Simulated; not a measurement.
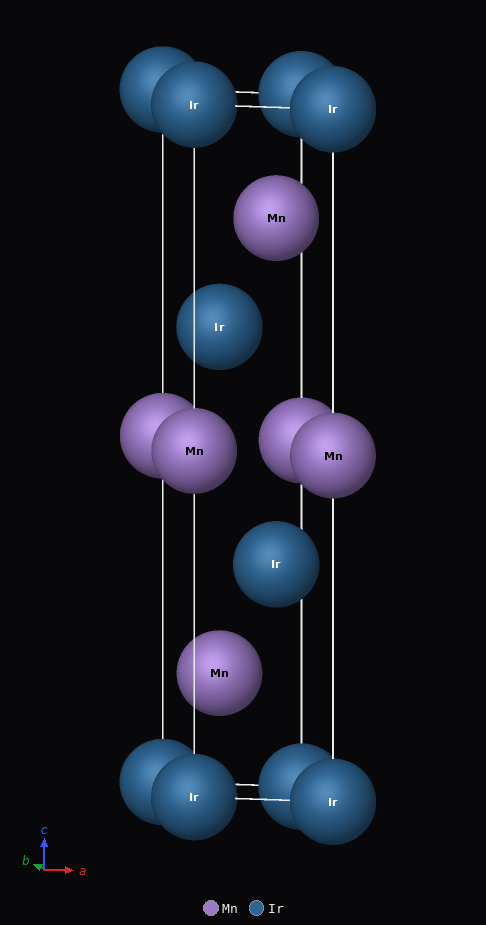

An orthographic spheres-only view of the structure, slightly off an axis. One conventional unit cell is framed, with atoms on its boundary repeated. Cell: a = 2.602 Å, b = 2.602 Å, c = 12.450 Å, α = 90.00°, β = 90.00°, γ = 120.00°.

- The material is MnIr.
- Space group R-3m (No. 166), lattice rhombohedral (trigonal R).
- The cell has 6 atoms, namely 3 Mn, 3 Ir.
- Each Mn has six Mn and six Ir in a cuboctahedral arrangement (about 2.6 Å to Mn, 2.6 Å to Ir). Around each Ir lie six Mn and six Ir in a cuboctahedral arrangement (about 2.6 Å to Mn, 2.6 Å to Ir).

It derives from a structure listed in the Materials Project. The final geometry of a relaxation with DFT LDA, scalar-relativistic, plane waves, PAW is shown.

Timing: the LDA cell relaxation behind this (2 atoms in its input) took 5.8 min of wall time on one thread of Intel Xeon Platinum 8259CL (Skylake/Cascade Lake), with a peak memory of 0.82 GiB. The host was shared, and the program was a development build.
